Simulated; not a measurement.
**Run report: RbNbO₃, single-point calculation**

RbNbO₃ (Pm-3m, 5 atoms in the cell), computed with DFT LDA, scalar-relativistic, plane waves, PAW, no spin polarisation.

The structure derives from a Materials Project entry.

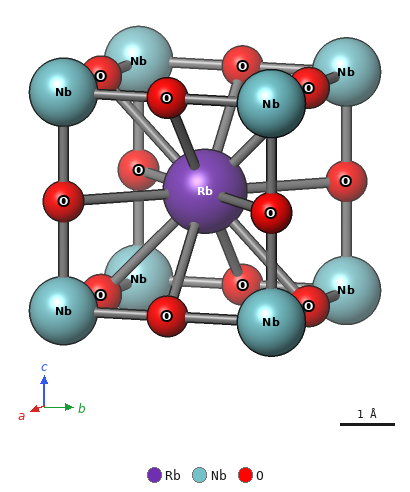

The structure (ball-and-stick view of the cell of the calculation, seen slightly off an axis).

## Input
```yaml
crystal:
  lattice:
    - [4.098856, 0.0, 0.0]
    - [0.0, 4.098856, 0.0]
    - [0.0, 0.0, 4.098856]
  atoms:
    - { symbol: Rb, position: [0.5, 0.5, 0.5] }
    - { symbol: Nb, position: [0.0, 0.0, 0.0] }
    - { symbol: O, position: [0.5, 0.0, 0.0] }
    - { symbol: O, position: [0.0, 0.5, 0.0] }
    - { symbol: O, position: [0.0, 0.0, 0.5] }
basis:
  ecutwfc: 420
kpoints:
  mp_grid: { grid: [8, 8, 8] }
hamiltonian:
  xc: lda
scf:
  occupations: { method: gaussian, width: 0.05 }
output:
  forces: true
  stress: true
  eigenvalues: true
```

Launch command:
```bash
dft run input.yaml --threads 1 --pin off --max-ram 1228MiB --backend cpu --events-out ev --progress --plain --runs-dir out
```

## Log
```
Engine: dft, aarch64-unknown-linux-gnu
Pseudopotentials: kind: paw
Pseudopotential: Rb, paw, valence charge 9, recommended cutoff 420 eV (normal), Rb.paw
Pseudopotential: Nb, paw, valence charge 13, recommended cutoff 420 eV (normal), Nb.paw
Pseudopotential: O, paw, valence charge 6, recommended cutoff 420 eV (normal), O.paw
Functional definition: SPW92
  exchange = slater_x
  correlation = pw_c
Crystal: 5 atoms, lattice volume = 68.863 Å³
Basis set: ecut = 420 eV, 1357 PW (Γ)
Bands: 25, of which v1, the nominal top of the filled ones, is band 20 counted from 1 (19 counted from 0)
Symmetry: 48 space group operations
Space group: Pm-3m (ITA 221), of the structure as read, at distance tolerance 4.1e-5 Å
k-points: 35 of 512
Non-local potential: Rb, projectors of the file, l = 0: 3, l = 1: 2, l = 2: 2
Non-local potential: Nb, projectors of the file, l = 0: 3, l = 1: 2, l = 2: 2, l = 3: 1
Non-local potential: O, projectors of the file, l = 0: 2, l = 1: 2, l = 2: 1
PAW form: soft (Blöchl's): semilocal exchange-correlation on the pseudo side does not see the compensation charge
PAW frozen core: Rb, regenerated for the run's functional, and the local potential with it (the file was generated under x = pbe(κ = 0.804, μ = 0.2195149727645171), c = pbe(β = 0.06672455060314922))
PAW frozen core: Nb, regenerated for the run's functional, and the local potential with it (the file was generated under x = pbe(κ = 0.804, μ = 0.2195149727645171), c = pbe(β = 0.06672455060314922))
PAW frozen core: O, regenerated for the run's functional, and the local potential with it (the file was generated under x = pbe(κ = 0.804, μ = 0.2195149727645171), c = pbe(β = 0.06672455060314922))
PAW one-centre angular grid: Rb, 110 points (default); XC on 64 Gauss nodes
PAW one-centre angular grid: Nb, 590 points (default); XC on 64 Gauss nodes
PAW one-centre angular grid: O, 110 points (default); XC on 64 Gauss nodes
Initial density: superposition of atomic densities (neutral atoms: chi_scale 0, normalization atom), corrected by the library's trained network
Initial wavefunctions: pseudopotential atomic-orbital guess
Functional: x = slater, c = lda
SCF iter   1: F=—  HF=-9284.263476 eV  |F-HF|=—  |Δ(HF+E_count)|=         —  Δρ=1.76e-2  dr2=1.99e-1  ethr=1.77e-3  ⟨swp⟩=6.1  Hψ=4320  notcnv=0
preconditioner: auto → Resta (q_TF=auto, 2.492 Å⁻¹)  ε∞=5.4  [insulator: Δε(μ)=1.103 eV  Ē_g=12.055 eV  σ=0.050 eV  W_gap=1.00  n_scr=18 (ndim 8)  ℏωp=25.3 eV  f_vac=0.008  D(μ)=0.00/eV (n_scr^D=0)  ε∞_Penn≈5.4]
SCF iter   2: F=—  HF=-9284.228942 eV  |F-HF|=—  |Δ(HF+E_count)|=   3.45e-2  Δρ=5.97e-3  dr2=2.64e-2  ethr=4.98e-4  ⟨swp⟩=2.0  Hψ=1293  notcnv=0  defer=31
SCF iter   3: F=—  HF=-9284.223847 eV  |F-HF|=—  |Δ(HF+E_count)|=   5.09e-3  Δρ=1.46e-3  dr2=1.38e-3  ethr=6.59e-5  ⟨swp⟩=2.3  Hψ=1143  notcnv=0  defer=35
SCF iter   4: F=—  HF=-9284.223607 eV  |F-HF|=—  |Δ(HF+E_count)|=   2.40e-4  Δρ=1.84e-4  dr2=1.13e-5  ethr=3.44e-6  ⟨swp⟩=2.0  Hψ=962  notcnv=0  defer=35
SCF iter   5: F=—  HF=-9284.223609 eV  |F-HF|=—  |Δ(HF+E_count)|=   2.05e-6  Δρ=2.86e-5  dr2=4.44e-7  ethr=2.84e-8  ⟨swp⟩=2.3  Hψ=1393  notcnv=0  defer=35
SCF iter   6: F=-9284.223609 eV  HF=-9284.223609 eV  |F-HF|=6.13e-9  |Δ(HF+E_count)|=   1.42e-7  Δρ=5.57e-6  dr2=2.50e-8  ethr=2.50e-10  ⟨swp⟩=9.4  Hψ=4066  notcnv=0
SCF 1 converged in 6 iterations: F = -9284.223609 eV  dr2 = 2.50e-8
  greatest PAW one-centre occupation: 0.997 electrons in one spin orbital (limit 2), on the Nb atom at site 1 (counted from 0), in its partial waves of l = 0
SCF converged after 6 iterations
Free energy (F): -9284.223609 eV
Harris-Foulkes:  -9284.223609 eV  (|F-HF|=6.13e-9)
Internal energy: -9284.223609 eV  (E = F + TS)
E sigma→0 (E₀):  -9284.223609 eV
Fermi energy:    8.633641 eV
--- Per-component energies (eV) ---
  E_band       = -207.743345
  E_kinetic    = 1103.699627
  E_local      = -2411.319993  (includes V_loc(G=0)·N_el)
  E_nonlocal   = 445.150256
  E_hartree    = 770.004475
  E_xc         = -520.543624
  E_vxc        = -628.050668  (∫ρ·V_xc dr)
  E_paw        = -5926.970430  (= ΣΔE_a)
  E_vpaw       = -257.241339  (= ΣTr[D̂ρ^β])
  E_aug_tail   = 0.007492  (compensation charges beyond the density's cutoff)
  E_ewald      = -2745.239130
  E_core_change = 0.987718  (= ΣΔE_core)
  E_smearing   = -0.000000  (= −TS)
  E_closure    = 0.000000  (closes the sum)
  Σ components = -9284.223609   (vs F -9284.223609, Δ=0.00e0)
--- Forces (eV/Å), atoms counted from 1 ---
  atom   1  Rb    -0.00000000     0.00000000    -0.00000000
  atom   2  Nb    -0.00000000     0.00000000    -0.00000000
  atom   3  O     -0.00000000    -0.00000000     0.00000000
  atom   4  O      0.00000000    -0.00000000     0.00000000
  atom   5  O      0.00000000     0.00000000    -0.00000000
  max |Σ_I F_I| component: 1.74e-29 eV/Å
--- Stress (GPa, compression-positive) ---
      -13.267711       0.000000       0.000000
        0.000000     -13.267711      -0.000000
        0.000000       0.000000     -13.267711
  P = ⅓ Tr σ = -13.2677 GPa (-132.677 kbar)
--- Band table (eV; the first three rows and the last of 35) ---
  k-point 0: bands = ["-46.9776", "-23.0579", "-23.0579", "-23.0579", "-15.6055", "-8.6166", "-8.2170", "-8.2170", "0.1292", "0.1292", "0.1292", "5.9403", "5.9403", "5.9403", "6.9695", "6.9695", "6.9695", "7.4490", "7.4490", "7.4490", "9.3074", "9.3074", "9.3074", "12.7579", "12.7579"]
  k-point 1: bands = ["-46.9774", "-23.0720", "-23.0574", "-23.0574", "-15.5968", "-8.5934", "-8.2139", "-8.1438", "0.1431", "0.1431", "0.1544", "5.5248", "5.9148", "5.9148", "6.7332", "6.7332", "6.8983", "7.0912", "7.3471", "7.3471", "9.3231", "9.7583", "9.7583", "12.7607", "13.3394"]
  k-point 2: bands = ["-46.9770", "-23.1059", "-23.0562", "-23.0562", "-15.5756", "-8.5945", "-8.2064", "-7.8938", "0.1769", "0.1769", "0.2166", "4.4970", "5.8484", "5.8484", "6.2808", "6.2808", "6.5714", "6.7341", "7.2270", "7.2270", "9.3615", "10.6354", "10.6354", "12.7668", "14.3265"]
  k-point 34: bands = ["-46.9737", "-23.1440", "-23.1440", "-23.1440", "-15.4851", "-7.4477", "-7.4477", "-7.4477", "-0.4723", "-0.4723", "-0.4723", "2.9565", "2.9565", "3.5064", "5.0223", "5.0223", "5.0223", "7.9596", "7.9596", "7.9596", "12.8251", "12.8251", "12.8251", "16.5013", "16.5013"]
```

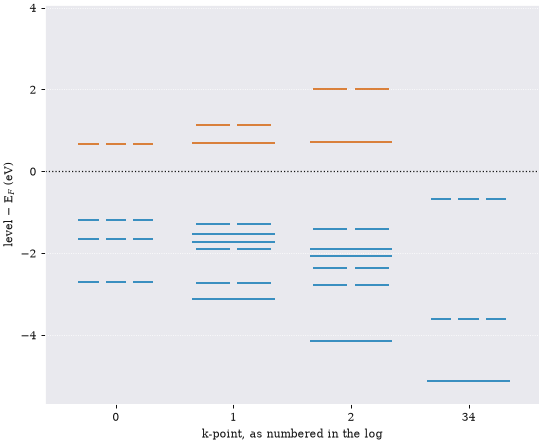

Kohn–Sham levels near the Fermi level (dotted) at the few k-points that the log prints; levels within 0.02 eV of each other stand side by side. Among these points the highest filled and lowest empty levels are 1.35 eV apart, which is the gap on the mesh.

## Key numbers

| quantity | value |
| --- | --- |
| outcome | converged |
| space group (tolerance 0.01 Å) | Pm-3m (221) |
| electrons treated | 40 |
| free energy | −9284.2236 eV |
| Fermi energy | 8.634 eV |
| gap on the k-point mesh | 1.35 eV |
| pressure | −13.27 GPa |
| largest force (length of the vector) | under 0.001 eV/Å |
| hardware | 1 thread of an Arm (aarch64) CPU, shared host |
| wall time | 4.1 s |
| peak memory | 0.34 GiB |

## Notes

The cell is under a tension of 13.3 GPa at this level, so it is not at its equilibrium volume.
